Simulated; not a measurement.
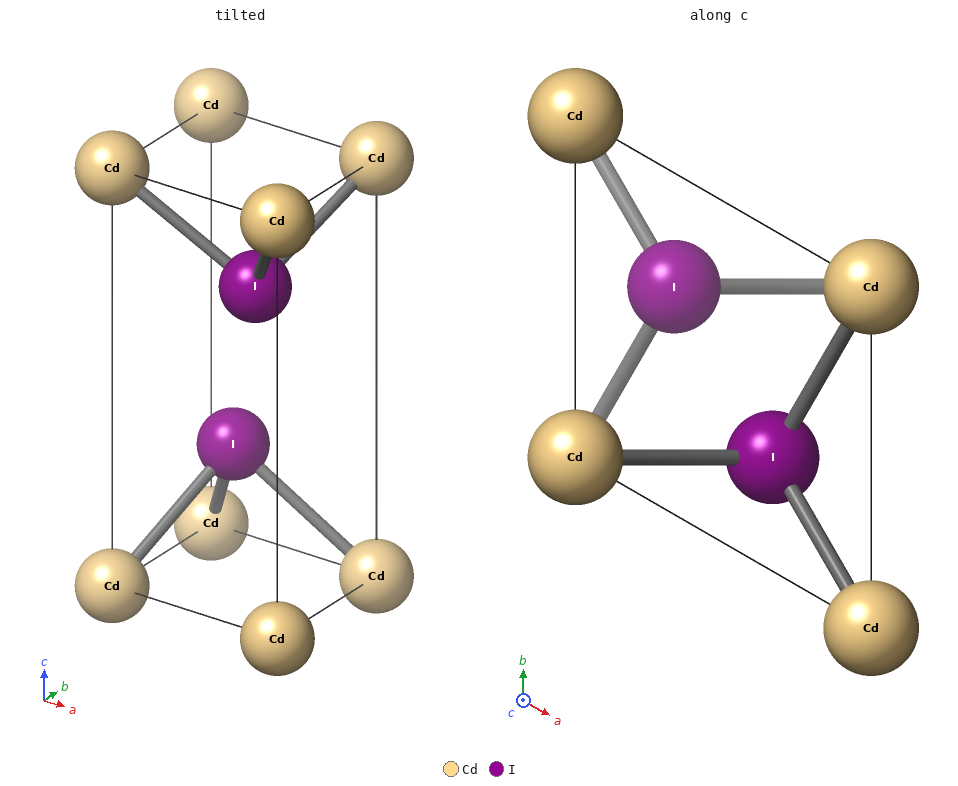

Shown here is a ball-and-stick view of the crystal, taken slightly off an axis and along the c axis. Lines trace the edges of the conventional unit cell.

Size of the cell: a = 4.24 Å, b = 4.24 Å, c = 6.86 Å, α = 90.00°, β = 90.00°, γ = 120.00°.

Question: Formula?

Answer: CdI$_{2}$. The cell holds 1 Cd, 2 I, counting shared atoms by their share.

Question: What surrounds each I atom?

Answer: Three Cd in a trigonal pyramidal arrangement at about 3.0 to 3.1 Å.

Question: How far does the bonding extend?

Answer: The bonds build CdI2 layers parallel to (001).

Starting structure: a structure as deposited in the Crystallography Open Database. The cell was then strained or its atoms displaced on purpose. It was the input of a calculation with the program.

At this level of theory the cell isn't at rest (force components up to 0.8 eV/Å), so its distances can differ from those at equilibrium, the more so the softer the solid.

Timing: the PBEsol single point behind this (3 atoms in its input) took 25 s of wall time on one thread (processor not recorded). The command was `dft run input.yaml --threads 1 --pin off --max-ram 1331MiB --backend cpu --events-out ev --progress --plain --runs-dir out`. The program was a development build.
